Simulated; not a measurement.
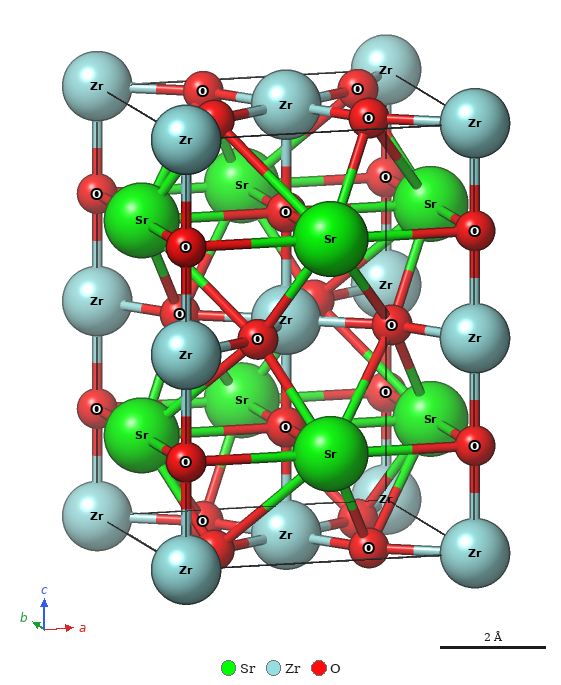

The crystal in a ball-and-stick representation, seen slightly off an axis. The wireframe shows the conventional unit cell.

SrZrO3, space group I4/mcm (No. 140), a = 5.772 Å, b = 5.772 Å, c = 8.356 Å, α = 90.00°, β = 90.00°, γ = 90.00°. Its origin is a structure listed in the Materials Project. Earlier steps of the study, as a rule a relaxation of our own, may have changed the cell and positions, so they can lie some per cent off the listed ones. It went into a calculation with the program.

This one geometry was computed with an electronic-structure code (DFT, plane waves, PAW) at five levels of theory: r2SCAN, HSE06, PBE with spin-orbit coupling, PBE0 and PBE. It was relaxed beforehand with r2SCAN.

**Which level gives the highest pressure at this volume, and what does that say about its equilibrium volume?**

Highest: PBE with spin-orbit coupling (2.8 GPa) and PBE (2.8 GPa), which points to the largest equilibrium volume. Lowest, with the smallest volume: HSE06 (-1.3 GPa) and PBE0 (-1.3 GPa). Levels within 0.5 GPa of each other can't be told apart.

**How does the band gap change with the level of theory?**

PBE with spin-orbit coupling: a gap of 3.69 eV, indirect; PBE: a gap of 3.72 eV, indirect; r2SCAN: a gap of 4.23 eV, indirect; HSE06: a gap of 5.22 eV, indirect; PBE0: a gap of 5.98 eV, indirect.

**Collect the results in a table.**

| level | cutoff (eV) | k-mesh of the run's cell | gap (eV) | pressure (GPa) |
| --- | --- | --- | --- | --- |
| r2SCAN | 500 | 6×6×6 | 4.23 | 0.0 |
| HSE06 | 420 | 4×4×4 | 5.22 | -1.3 |
| PBE with spin-orbit coupling | 420 | 6×6×6 | 3.69 | 2.8 |
| PBE0 | 420 | 4×4×4 | 5.98 | -1.3 |
| PBE | 420 | 6×6×6 | 3.72 | 2.8 |

Gaps are taken on the k-mesh, the band path or extra points of each run.

Time and hardware: 5 timed runs behind this (inputs of 10 atoms) needed 5.1 to 74 s of wall time each (median 16 s), on 4 threads of Intel Xeon 6975P-C (Granite Rapids). Of these: r2SCAN single point, 5.1 s; PBE band structure, 5.5 s; HSE06 single point, 74 s; PBE0 single point, 74 s. Launch command: `dft run input.yaml --threads 4 --pin off --max-ram 6451MiB --backend cpu --events-out ev --progress --plain --runs-dir out`. This isn't a like-for-like benchmark. The hosts were shared, and the program was a development build.
